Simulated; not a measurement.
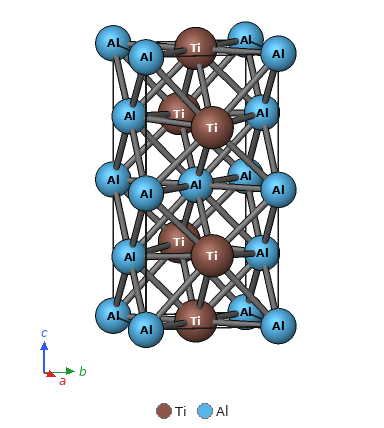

We look at a ball-and-stick model of the crystal slightly off an axis. The conventional unit cell is outlined; an atom on or near a face, edge or corner is repeated at each equivalent position. Cell: a = 3.90 Å, b = 4.02 Å, c = 8.07 Å, α = 90.00°, β = 90.00°, γ = 90.00°.

Provenance: a structure listed in the Materials Project. Earlier steps of the study, as a rule a relaxation of our own, may have changed the cell and positions, so they can lie some per cent off the listed ones. It went into a calculation with the program.

What is this?

Answer. The solid is Ti$_{3}$Al$_{5}$. The structure has Pmmm (No. 47) symmetry and a primitive orthorhombic lattice. Content of the cell: 3 Ti, 5 Al (Z = 1). Numbers of contacts at bonding distance: Ti 12 and Al 12.

Electronic-structure method: unnamed code, DFT r2SCAN, scalar-relativistic, plane waves, PAW. Parameters: plane-wave cutoff 500 eV, a 10×10×6 k-point grid, Gaussian smearing of 0.1 eV, no spin polarisation.

What does the calculation say: metal or gapped?

Answer. No gap: in this calculation bands cross the Fermi level.

State the Bader charges by element.

Answer. Ti +0.78 to +0.82 e; Al -0.55 to -0.33 e.

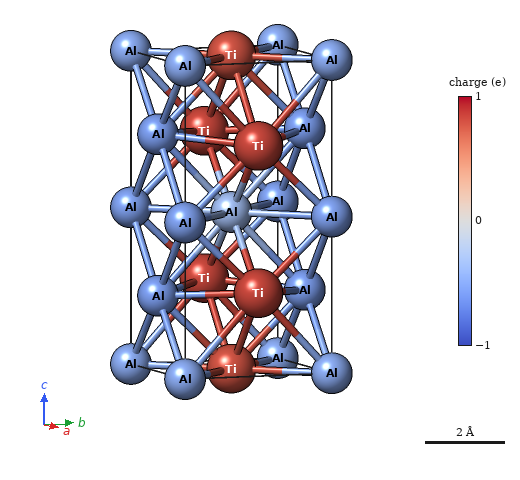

The atoms coloured by those charges. The run's cell of 8 atoms is drawn.

Does this geometry sit at a stationary point of the energy?

Answer. Yes. All forces vanish to within 0.01 eV/Å. The pressure is 0.0 GPa, close to zero.

Timing: the r2SCAN single point behind this (8 atoms in its input) took 3.8 min on 2 threads of Intel Xeon Platinum 8259CL (Skylake/Cascade Lake), with a peak memory of 1.7 GiB. Launch command: `dft run input.yaml --threads 2 --pin off --max-ram 5120MiB --backend cpu --events-out ev --progress --plain --runs-dir out`. The host was shared with other jobs. The program was a development build.
